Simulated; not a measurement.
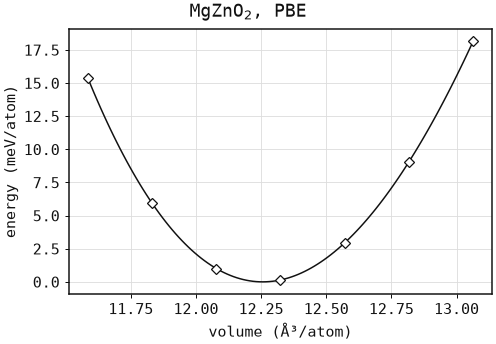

The plot gives the computed energy against volume for MgZnO₂, space group P3m1 (No. 156).

The given structure:
```cif
data_structure
_symmetry_space_group_name_H-M 'P 1'
_symmetry_Int_Tables_number 1
_cell_length_a 3.3057
_cell_length_b 3.3057
_cell_length_c 5.2091
_cell_angle_alpha 90.000
_cell_angle_beta 90.000
_cell_angle_gamma 120.000
_cell_volume 49.30
loop_
_atom_site_label
_atom_site_type_symbol
_atom_site_fract_x
_atom_site_fract_y
_atom_site_fract_z
_atom_site_occupancy
Zn1 Zn 0.66667 0.33333 0.00318 1
Mg1 Mg 0.33333 0.66667 0.49674 1
O1 O 0.66667 0.33333 0.38934 1
O2 O 0.33333 0.66667 0.88273 1
```

Computed with an electronic-structure code: plane-wave DFT, no spin polarisation; energies at scaled volumes of the given cell, shape and fractions fixed, counted from the fit's minimum, third-order Birch-Murnaghan fit. Level: PBE.

k mesh 9×9×5; occupations Fermi–Dirac; smearing width 0.05 eV; potentials built-in PAW; wave cutoff 420 eV; density cutoff 1680 eV.

From this curve and the settings, what does the calculation give for the pressure at the same points?

The pressure falls from 7.73 GPa at volume 11.58 Å³/atom to −6.81 GPa at 13.06 Å³/atom, and changes sign near 12.26 Å³/atom.

```json
{"volume (Å³/atom)": "11.58", "pressure (GPa)": "7.73"}
{"volume (Å³/atom)": "11.83", "pressure (GPa)": "4.62"}
{"volume (Å³/atom)": "12.08", "pressure (GPa)": "1.83"}
{"volume (Å³/atom)": "12.32", "pressure (GPa)": "-0.68"}
{"volume (Å³/atom)": "12.57", "pressure (GPa)": "-2.94"}
{"volume (Å³/atom)": "12.82", "pressure (GPa)": "-4.98"}
{"volume (Å³/atom)": "13.06", "pressure (GPa)": "-6.81"}
```

Caveats: the atomic fractions, and in a volume scan the shape, are frozen while scaling, which makes layered, chain and framework solids too stiff.

Time and hardware: the PBE equation of state behind this (4 atoms in its input) needed 10 s on 2 threads of Intel Xeon 6975P-C (Granite Rapids). The host was shared with other jobs. The program was a development build.
